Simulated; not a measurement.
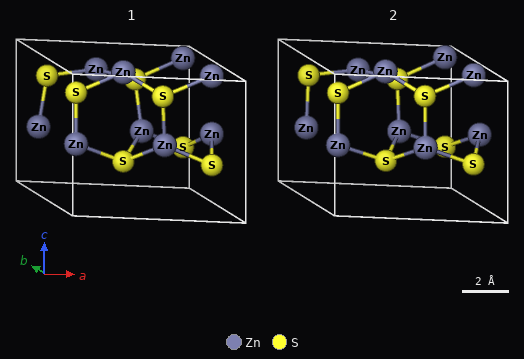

Two geometries of a defect cell of composition Zn8S7 (cell charge +2), drawn at one scale. One is the start of a relaxation, the other its converged end. Style: ball-and-stick. Shown: the cell of the calculation, reduced to other axes (origin shifted), slightly off an axis. Lengths and directions refer to the drawn axes.

The calculation used DFT PBE, scalar-relativistic, plane waves, PAW. Set-up: plane-wave cutoff 420 eV; k-point mesh 2 × 2 × 2; occupations gaussian; smearing width 0.01 eV; no spin polarisation; atoms relaxed in a fixed cell; force threshold 0.025 eV/Å; at most 45 steps.

Which geometry has the lower energy?

Structure 1 is the relaxed one. Case: S vacancy (site b), charge +2, atoms relaxed at the host's cell. After 3 accepted moves (5 points after the start) the energy has fallen by 0.527 eV per cell of the calculation. The largest force component goes from 1.1 to 0.024 eV/Å. The line search rejected the trial step at point 2 of the run, counted from 0. 1 step only repeated the SCF at the same geometry. The largest moves, 0.27 Å, are those of Zn atoms. By element the largest moves are Zn 0.27 Å, S 0.04 Å. The lattice vectors keep their values. Among the contacts that change: S–Zn 2.322 → 2.280 Å, S–Zn 2.317 → 2.299 Å, S–Zn 2.273 → 2.258 Å, S–Zn 2.352 → 2.358 Å. Among the angles between lasting bonds that change: Zn–S–Zn 100.5° → 85.9°, Zn–S–Zn 94.9° → 103.1°, S–Zn–S 113.6° → 119.2°.

Limits of the set-up: the periodic images lie only 6.3 Å apart, so the values are limited by the cell's size; the cell is charged, on a uniform background, and energies carry no finite-size correction.

Timing: the PBE relaxation behind this (15 atoms in its input) needed 13 s (wall time) on 4 threads of Arm Neoverse V2, with a peak memory of 0.83 GiB. The command was `dft run input.yaml --threads 4 --pin off --max-ram 10240MiB --backend cpu --events-out ev --progress --plain --runs-dir out`. The machine was shared with other jobs. The program was a development build.
